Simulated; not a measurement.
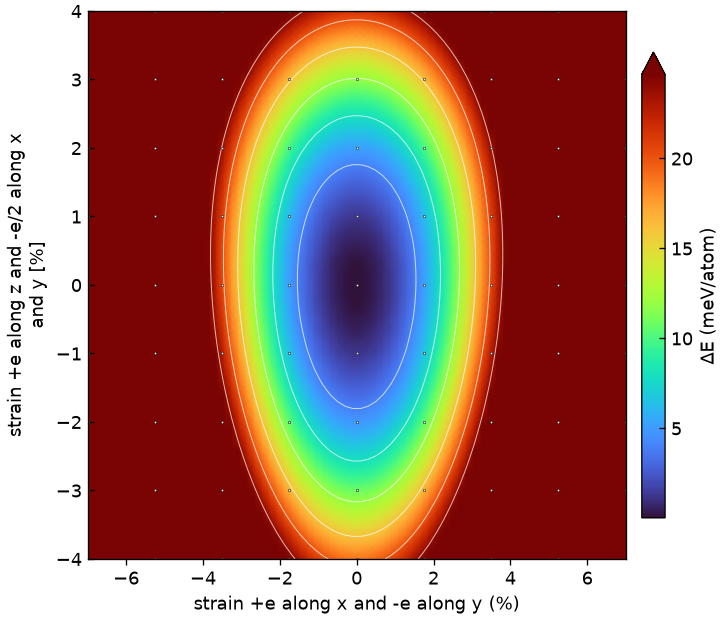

SiC (F-43m, No. 216; 2 atoms in the cell). 
- The energy is mapped over two homogeneous strains.
- First axis: strain +e along x and -e along y. Second axis: strain +e along z and -e/2 along x and y.
- Nothing is relaxed (symmetry fixes all fractional coordinates).
- Grid: 9 × 9 points; 45 points were computed and 36 follow by symmetry.
- Points are written as (first, second).
- Energies are in meV/atom, from the lowest grid point.
- The calculation used DFT PBE, scalar-relativistic, plane waves, PAW. Settings: cutoff 520 eV, k-mesh 10×10×10, gaussian smearing 0.05 eV, no spin polarisation.

In the figure: a smooth colour map with a few white contour lines, dots at the grid points, one colour for all values above the top of the scale. Between grid points the surface is interpolated.

Q: Where is the minimum, and how stiff is the crystal against these two strains (in GPa)?

A: The interpolated minimum is at 0.0 % and 0.0 %. Divided by the cell volume of 21.0 Å³, the second derivatives of the energy there are about 510 GPa along the first strain and 380 GPa along the second, with a cross term of about 0 GPa (clamped ions). Round the minimum the two coordinates are nearly uncoupled.

PAW datasets: the set soft_1.

Time and hardware: the run behind this (2 atoms in its input) took 6 min (wall time) on one thread of Arm Neoverse N1. The command was `dft run input.yaml --threads 1 --pin off --max-ram 2048MiB --backend cpu --events-out ev --progress --plain --runs-dir out`. The host was shared, so the time is rough. The program was a development build.
